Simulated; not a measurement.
System: RbFeF4.

Space group P4/mbm; the calculation finds a residual pressure of about 4 GPa at this fixed cell; spin-polarised. Net moment 10.0 μB in the 12-atom cell of the calculation; other magnetic orders weren't tried. Another magnetic order may lie lower. The cell comes from a database of computed structures, not from a measurement.

```
CELL_PARAMETERS angstrom
5.35123 0.00000 0.00000
0.00000 5.35123 0.00000
0.00000 0.00000 6.42728
ATOMIC_POSITIONS crystal
Rb 0.50000 0.00000 0.50000
Rb 0.00000 0.50000 0.50000
Fe 0.50000 0.50000 0.00000
Fe 0.00000 0.00000 0.00000
F 0.50000 0.50000 0.29378
F 0.00000 0.00000 0.70622
F 0.50000 0.50000 0.70622
F 0.00000 0.00000 0.29378
F 0.31680 0.81680 0.00000
F 0.18320 0.31680 0.00000
F 0.81680 0.68320 0.00000
F 0.68320 0.18320 0.00000
```

Method: DFT PBE, scalar-relativistic, plane waves, PAW.

> Predict the deformation density (crystal less neutral atoms): where will charge gather?

F–Fe (1.89 Å): Δρ is +0.06 e/Å³ at the midpoint (close to a masked core, so read it with care).
- F–Rb (2.99 Å): Δρ is −0.008 e/Å³ at the midpoint, so little or no bond charge builds up halfway.
- Over the whole cell, outside the masked cores, the largest gain lies at the edge of the masked core of F, and the largest loss lies at the edge of the masked core of Fe.
- In all about 0.20 e an atom is rearranged against the free atoms.
- Bader charges: Rb +0.91, Fe +1.98 and F −0.72 e.

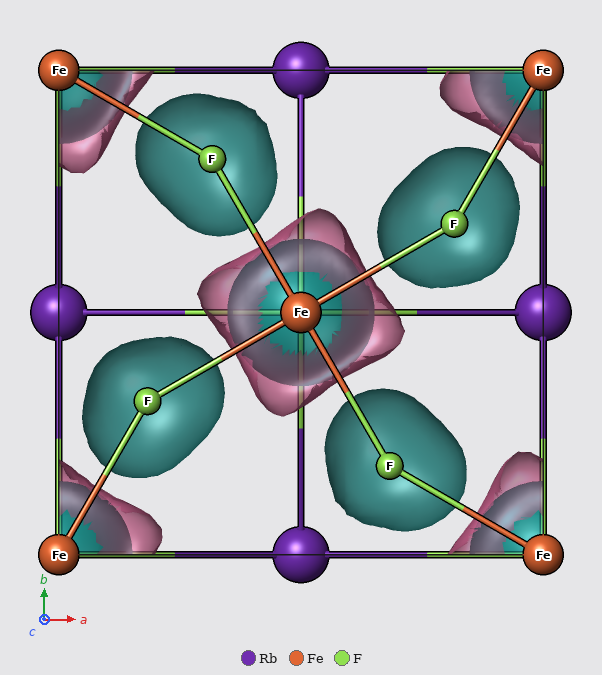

Computed deformation density: teal surfaces at +0.06 and pink ones at −0.06 e/Å³, in the conventional cell seen along the c axis (the regions close to the nuclei are left out).

Cores are masked to 1.0 Å (Rb), 0.9 Å (Fe) and 0.6 Å (F).

Core electrons are frozen (PAW), so the fields are smoothed inside the atomic spheres.

Caution: this solution isn't shown to be the electronic ground state.

Run time: 89 s on 4 threads of Arm Neoverse N1, on a shared host, peak memory 0.96 GiB.
